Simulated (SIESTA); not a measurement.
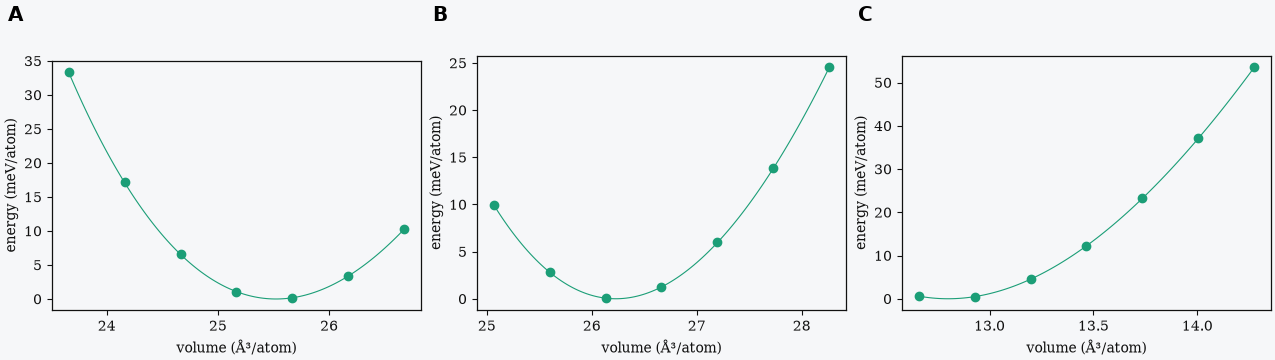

Each panel shows the energy against volume for one of these solids: AlCu, Pm-3m (No. 221); InP, F-43m (No. 216); PbS, Cmcm (No. 63).

How it was computed, with SIESTA 5.4.2: DFT in numerical atomic orbitals with pseudopotentials, no spin polarisation; energies at scaled volumes of the given cell, shape and fractions fixed, counted from the fit's minimum, third-order Birch-Murnaghan fit. Level: PBEsol.

Question: Match the panels to the solids.

Answer: A is InP (energy from 0.17 meV/atom to 33.34 meV/atom, V0 25.52 Å³/atom, B0 68.4 GPa); B is PbS (energy from 0.07 meV/atom to 24.55 meV/atom, V0 26.23 Å³/atom, B0 57 GPa); C is AlCu (energy from 0.50 meV/atom to 53.54 meV/atom, V0 12.8 Å³/atom, B0 125 GPa).

For AlCu, limits of the calculation: mulliken charges of long orbitals; short basis over semicore shells.

For InP, limits of the calculation: mulliken charges of long orbitals.

For PbS, limits of the calculation: mulliken charges of long orbitals; spin-orbit coupling left out, heavy elements; the atomic fractions, and in a volume scan the shape, are frozen while scaling, which makes layered, chain and framework solids too stiff.

Timing: 3 timed runs behind this (PBEsol equation of state; inputs of 2 to 4 atoms) needed 5.7 to 16 min of wall time each, on one thread of various AMD EPYC and Arm Neoverse processors. The hosts were shared, so the times are rough.
